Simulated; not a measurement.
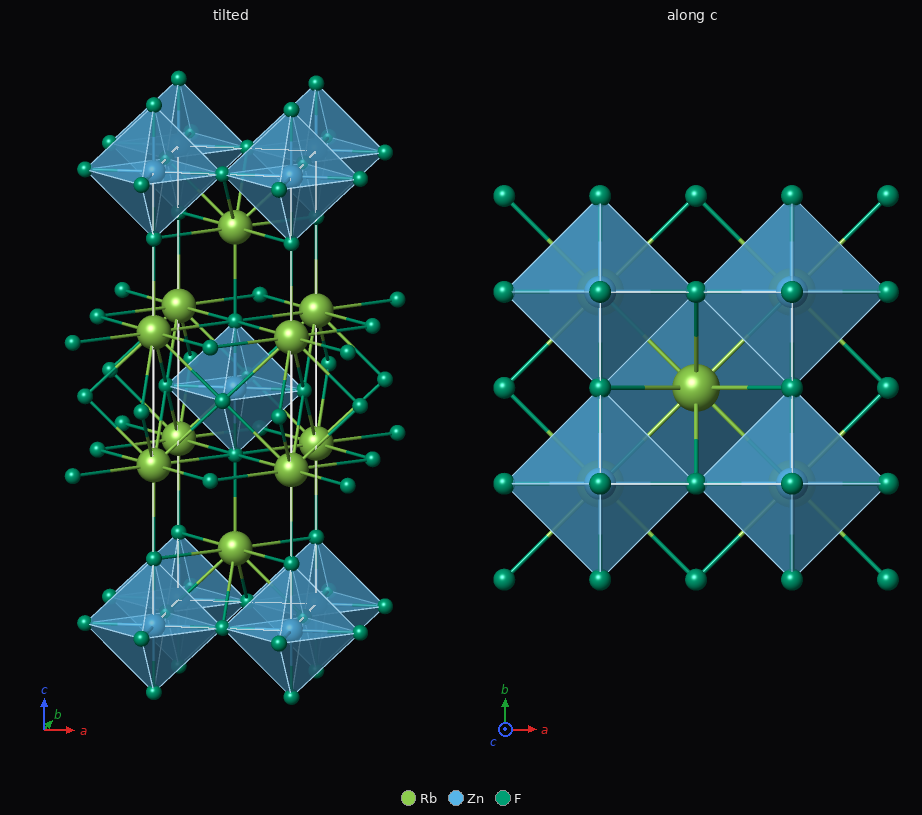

This polyhedral model is shown slightly off an axis and along the c axis. Lines trace the edges of the conventional unit cell. Some atoms of the next cells are drawn as well.

Rb2ZnF4, K₂NiF₄ type, space group I4/mmm (No. 139), a = 4.132 Å, b = 4.132 Å, c = 13.671 Å, α = 90.00°, β = 90.00°, γ = 90.00°. Source of the structure: a structure listed in the Materials Project. Earlier steps of the study, as a rule a relaxation of our own, may have changed the cell and positions, so they can lie some per cent off the listed ones. It was run through an electronic-structure code as a DFT input.

This one geometry was computed with an electronic-structure code (DFT, plane waves, PAW) at five levels of theory: HSE06, PBE0, PBE, r2SCAN and PBE with spin-orbit coupling. It was relaxed beforehand with r2SCAN.

Question: Which level gives the highest pressure at this volume, and what does that say about its equilibrium volume?

Answer: Highest: PBE (3.3 GPa) and PBE with spin-orbit coupling (3.3 GPa), which points to the largest equilibrium volume. Lowest, with the smallest volume: r2SCAN (0.0 GPa). Levels within 0.5 GPa of each other can't be told apart.

Question: How does the band gap change with the level of theory?

Answer: PBE with spin-orbit coupling: a gap of 4.45 eV, indirect; PBE: a gap of 4.45 eV, indirect; r2SCAN: a gap of 5.16 eV, indirect; HSE06: a gap of 6.79 eV, indirect; PBE0: a gap of 7.55 eV, indirect.

Question: Collect the results in a table.

Answer:
| level | cutoff (eV) | k-mesh of the run's cell | gap (eV) | pressure (GPa) |
| --- | --- | --- | --- | --- |
| HSE06 | 420 | 6×6×6 | 6.79 | 1.4 |
| PBE0 | 420 | 6×6×6 | 7.55 | 1.3 |
| PBE | 420 | 8×8×8 | 4.45 | 3.3 |
| r2SCAN | 500 | 8×8×8 | 5.16 | 0.0 |
| PBE with spin-orbit coupling | 420 | 8×8×8 | 4.45 | 3.3 |

Gaps are taken on the k-mesh, the band path or extra points of each run.

Run times: 5 timed runs behind this (inputs of 7 atoms) took 2.8 s to 3.2 min of wall time each (median 18 s), on 4 threads of Intel Xeon 6975P-C (Granite Rapids). For example: PBE band structure, 2.8 s; r2SCAN single point, 4.7 s; HSE06 single point, 3 min; PBE0 single point, 3.2 min. Launch command: `dft run input.yaml --threads 4 --pin off --max-ram 5529MiB --backend cpu --events-out ev --progress --plain --runs-dir out`. This isn't a like-for-like benchmark. The hosts were shared, so the times are rough. The program was a development build.
